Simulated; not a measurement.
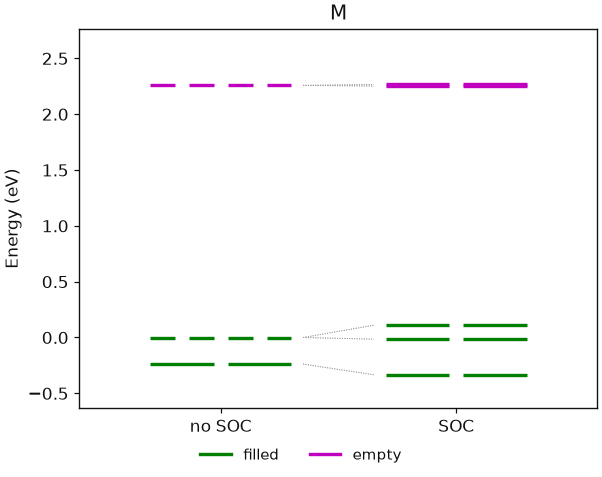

Levels at M, each bar one state with spin counted. Zero is the valence top without spin-orbit coupling, and the two sets are aligned on the mean of the six top valence states at M.

System: BaSrO$_{2}$, space group P4/mmm, 4 atoms in the cell, relaxed with r2SCAN; a = 3.800 Å, c = 5.368 Å (tetragonal axes). Run without spin-orbit coupling: PBE, built-in PAW set, 6×6×6 k mesh, 420 eV cutoff, Fermi-Dirac smearing of 0.02 eV. Run with it: PBE, built-in PAW set, 6×6×6 k mesh, 420 eV cutoff, fixed occupations. Neither carries moments.

Q: How does spin-orbit coupling change the valence top at M?

A: Without it a twofold level lies 0.238 eV above a single one. The coupling mixes them into three pairs, the lower two 0.125 and 0.444 eV under the top one.

Q: What happens to the direct gaps?

A: The vertical gap goes from 2.26 to 2.14 eV at M.

Q: And the smallest gap over all k points computed?

A: It narrows from 2.24 eV (valence top at M, conduction bottom at Γ) to 2.13 eV.

LDA, GGA and most meta-GGA functionals understate gaps. The cell comes from a database of computed structures, and whether it is the stable form of this composition wasn't checked.

Of two timed runs behind this (inputs of 4 atoms), the shorter took 4 s of wall time and the longer 18 s, on 2 threads of Arm Neoverse V2. Of these: PBE band structure, 4 s. Launch command: `dft run input.yaml --threads 2 --pin off --max-ram 2211MiB --backend cpu --events-out ev --progress --plain --runs-dir out`. The hosts were shared with other jobs. The program was a development build.
